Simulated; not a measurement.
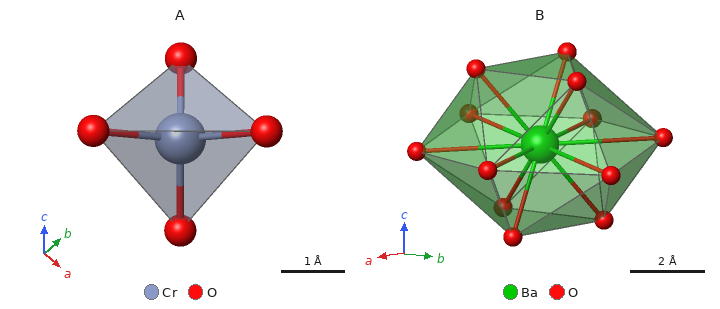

Coordination polyhedra in Ba3Cr2O8 (R-3m). The shape measure S (0 to 100) is the computed least-squares distance from an ideal polyhedron; S = 0 means ideal. Source: the end point of a relaxation with the program, DFT PBE, scalar-relativistic, plane waves, PAW.

Q: Name each polyhedron.

A: A. CrO4: an essentially ideal tetrahedron (coordination number 4, S = 0.00; next best see-saw, S = 9.7); mean bond 1.71 Å.
B. Ba1 site, BaO12: a clearly distorted icosahedron (coordination number 12, S = 2.20; next best cuboctahedron, S = 4.5); mean bond 3.06 Å.

Run time: the PBE cell relaxation behind this took 2.2 min of wall time on 4 threads of Intel Xeon 6975P-C (Granite Rapids). Shared host; development build.
